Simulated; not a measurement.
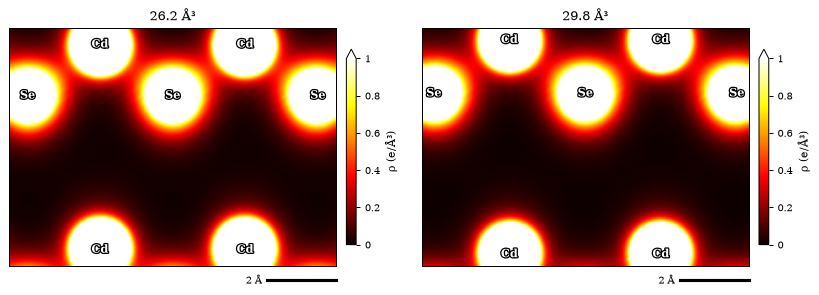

CdSe. The valence charge density (pseudo) of cells scaled evenly to different volumes (given per atom above each panel), on the (011̄) plane of each (indices in the axes of the cell below), at one length scale and on one colour scale.

A structure from a database of computed crystals, not necessarily the ambient phase.

Theory: DFT PBE, scalar-relativistic, plane waves, PAW.

The largest cell:

```yaml
crystal:
  lattice:
    - [0.00000, 3.09841, 3.09841]
    - [3.09841, 0.00000, 3.09841]
    - [3.09841, 3.09841, 0.00000]
  atoms:
    - { symbol: Cd, position: [0.00000, 0.00000, 0.00000] }
    - { symbol: Se, position: [0.75000, 0.75000, 0.75000] }
```

| volume (Å³/atom) | Cd–Se contact in the plane (Å) | ρ at its midpoint (e/Å³) | pressure (GPa) | gap on the mesh (eV) | 
| --- | --- | --- | --- | --- |
| 26.18 | 2.571 | 0.427 | 7.7 | 0.75 | 
| 27.96 | 2.629 | ? | ? | ? | 
| 29.75 | 2.683 | 0.355 | 0.0 | 0.49 | 

What values belong in the row with question marks?

Over the known rows ln ρ falls by 1.65 per Å of Cd–Se distance (the line through the two), which gives 0.388 e/Å³ at 2.629 Å; the calculation gives 0.388 e/Å³. For the pressure, a straight line in volume between the neighbouring rows gives 3.9 GPa; the calculation gives 3.2, lower because pressure rises ever faster on compression. For the gap on the mesh, a straight line in volume between the neighbouring rows gives 0.62 eV; the calculation gives 0.62.

Wall time of the runs with 2 atoms in the input: PBE single point (2 runs), 4.4 to 4.9 s each on one thread of Arm Neoverse V2; PBE cell relaxation, 14 s on 2 threads of Arm Neoverse V1. Launch command of the longest: `dft run input.yaml --threads 2 --pin off --max-ram 5120MiB --backend cpu --events-out ev --progress --plain --runs-dir out`. This isn't a like-for-like benchmark. The hosts were shared with other jobs. The program was a development build.
